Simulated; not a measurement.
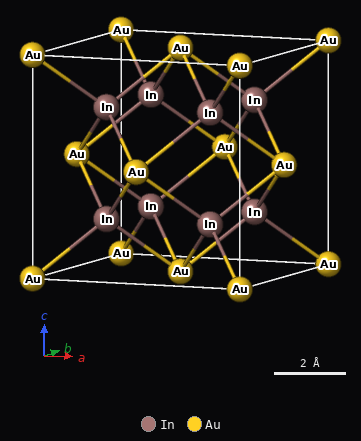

Phonons of crystalline In₂Au at 0.98 times its rest volume, space group Fm-3m (No. 225), at the zone centre. The picture is a ball-and-stick view of the conventional cell (4 times the calculation's cell), seen slightly off an axis. Lengths and directions refer to the drawn axes.

Level of theory: DFT LDA, scalar-relativistic, plane waves, PAW.

Input file:
```yaml
crystal:
  lattice:
    - [0.0, 3.2124586245, 3.2124586245]
    - [3.2124586245, 0.0, 3.2124586245]
    - [3.2124586245, 3.2124586245, 0.0]
  atoms:
    - { symbol: In, position: [0.25, 0.25, 0.25] }
    - { symbol: In, position: [0.75, 0.75, 0.75] }
    - { symbol: Au, position: [0.0, 0.0, 0.0] }
basis:
  ecutwfc: 420
kpoints:
  mp_grid: { grid: [12, 12, 12] }
hamiltonian:
  xc: lda
scf:
  occupations: { method: fermi_dirac, width: 0.15 }
output:
  eigenvalues: true
phonons:
  method: dfpt
  eigenvectors: true
```

Launched with:
```bash
dft run input.yaml --threads 1 --pin off --max-ram 3072MiB --backend cpu --events-out ev --progress --plain --runs-dir out
```

The frequencies depend somewhat on the k-mesh and the smearing.

List the optical modes.

The calculation's cell holds 3 atoms, so there are 6 optical modes, in 2 levels. The optical modes span T₂g + T₁u. No level is unstable.

```csv
level,symmetry,frequency (cm⁻¹),activity
1,T₂g,126,Raman-active
2,T₁u,133,infrared-active
```

The crystal is a metal, so free carriers screen the infrared response.

The modes drawn as arrows (one member of each degenerate set):

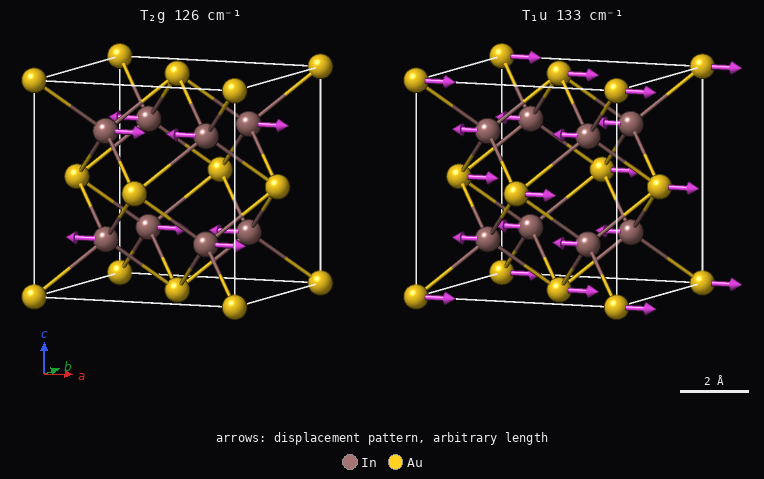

The LDA phonon run behind this took 79 s of wall time on one thread of Arm Neoverse V2, with a peak memory of 1.1 GiB. The host was shared with other jobs. The program was a development build.
